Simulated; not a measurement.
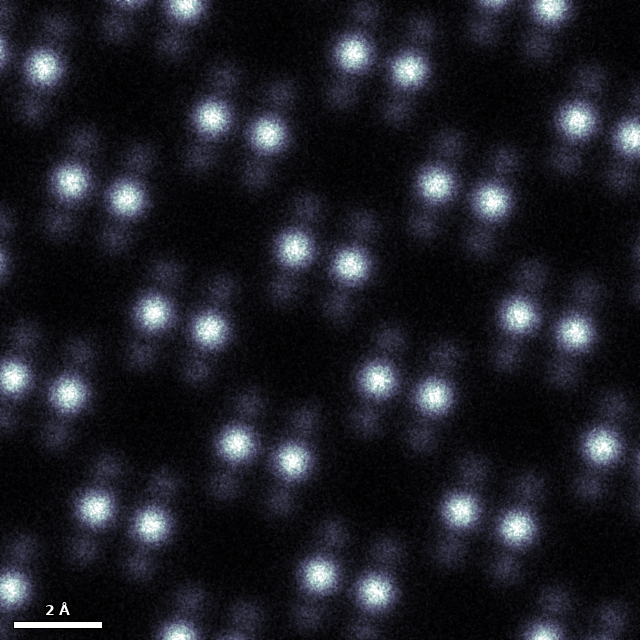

An image along [111] of one of the structures below (computed or model cells, partly hypothetical, each in its standard cell). The image is simulated as a sum over atoms of Z^1.7, blurred by a 0.62 Å probe (no channelling). The probe carries 25 % of its weight in a tail 2.5 times as wide. Shot noise was added.

A. TiO
Space group Fm-3m (No. 225). a = 4.177 Å, b = 4.177 Å, c = 4.177 Å, α = 90.00°, β = 90.00°, γ = 90.00°
```tsv
atom	site	symmetry	x	y	z
Ti	4a	m-3m	0.0000	0.0000	0.0000
O	4b	m-3m	0.5000	0.0000	0.0000
```

B. CuO
Space group C2/c (No. 15). a = 4.653 Å, b = 3.410 Å, c = 5.108 Å, α = 90.00°, β = 99.48°, γ = 90.00°
```tsv
atom	site	symmetry	x	y	z
Cu	4c	-1	0.7500	0.7500	0.0000
O	4e	2	0.5000	0.4160	0.7500
```

C. TiO2
Space group I4_1/amd:1 (No. 141). a = 3.785 Å, b = 3.785 Å, c = 9.514 Å, α = 90.00°, β = 90.00°, γ = 90.00°
```
atom  site  symmetry       x       y       z
  Ti    4a      -4m2  0.0000  0.0000  0.0000
   O    8e      2mm.  0.0000  0.0000  0.2066
```

Which of them gives this image?

C, TiO2. Along [111] the projected cells are A 1.71 × 1.71 Å, 120°; B 2.03 × 2.85 Å, 106°; C 3.55 × 3.55 Å, 98°. The image repeats as C does, and its brightest columns are Ti.

Structure C: a calculation's starting geometry.

Cost: 3 timed runs behind this (inputs of 4 to 8 atoms) needed 6.2 s to 2 min of wall time each, on 2 threads (processor not recorded). The program was a development build.
